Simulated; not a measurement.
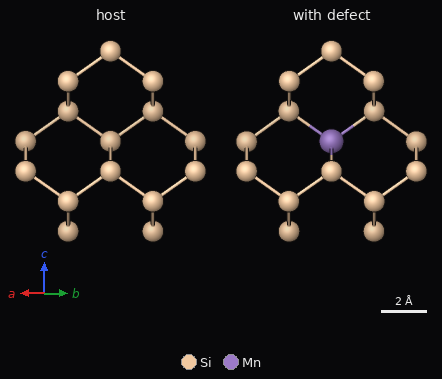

Left: perfect Si. Right: the same region with one point defect, after relaxing the atoms in a supercell of 32 sites. Style: ball-and-stick. Shown: the atoms within 4.6 Å of one point, in a slice 4.2 Å thick across the line of sight, along [110].

The calculation used DFT PBEsol, scalar-relativistic, plane waves, PAW. (plane-wave cutoff 420 eV; k-point mesh 3 × 3 × 3; occupations gaussian; smearing width 0.02 eV; collinear spin) The cell is small and the k-mesh coarse, so the numbers are rough. A uniform background neutralises the charged cell. The axes drawn are those of the host's conventional cell.

> What kind of defect was made?

A silicon atom is replaced by manganese.

The charge state of the cell is +1.

> What does the relaxation do around it?

In the host the Si atom has 4 Si at 2.35 Å; the Mn atom ends with 4 Si at 2.36 Å. The cell's net moment is 2.00 μB.

Wall times with 32 atoms in the input, where recorded: PBEsol single point, 5.3 s; PBEsol relaxation, 76 s. They ran on 4 threads of Arm Neoverse V2. The times give a sense of scale, and aren't a controlled comparison. The machines were shared, so the times are rough. The program was a development build.
